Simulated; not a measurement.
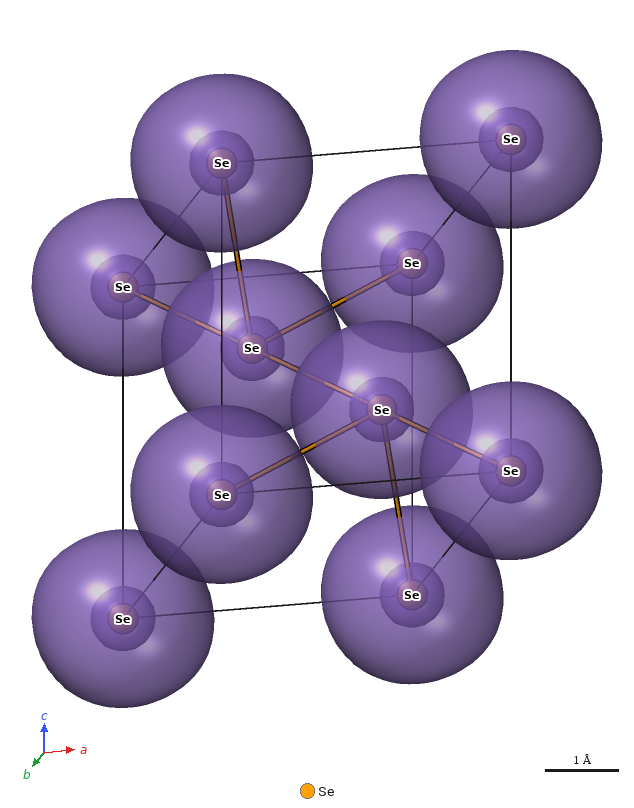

Figure. Se. Isosurface of the ELF at 0.55 (purple), seen at an oblique angle. Only the valence region is drawn (cores and ρ < 0.01 e/Å³ removed). Sticks mark near contacts.

Space group R-3m; a structure from a database of computed crystals, not necessarily the ambient phase; changed on purpose from its base cell (strained and moved within a subgroup); computed pressure about −5 GPa in this cell.

These are results of DFT PBE, scalar-relativistic, plane waves, PAW, not measurements.

Core electrons are frozen (PAW), and the valence fields are smoothed inside the atomic spheres.

> Identify the bonds, lone pairs and shells in this picture.

The ELF exceeds this value in three regions wrapped around Se (the valence shell of each), counted in one cell of 3 atoms. Any copies at cell faces, edges or corners count once.

Values along some short contacts:
Se–Se (2.91 Å): the ELF is about 0.40 at the midpoint.

> Metal or insulator at this level of theory?

It is gapless in this calculation (a metal or semimetal).

Run time: the PBE single point behind this took 7.5 s of wall time on one thread (processor not recorded). Command: `dft run input.yaml --threads 1 --pin off --max-ram 1331MiB --backend cpu --events-out ev --progress --plain --runs-dir out`. The program was a development build.
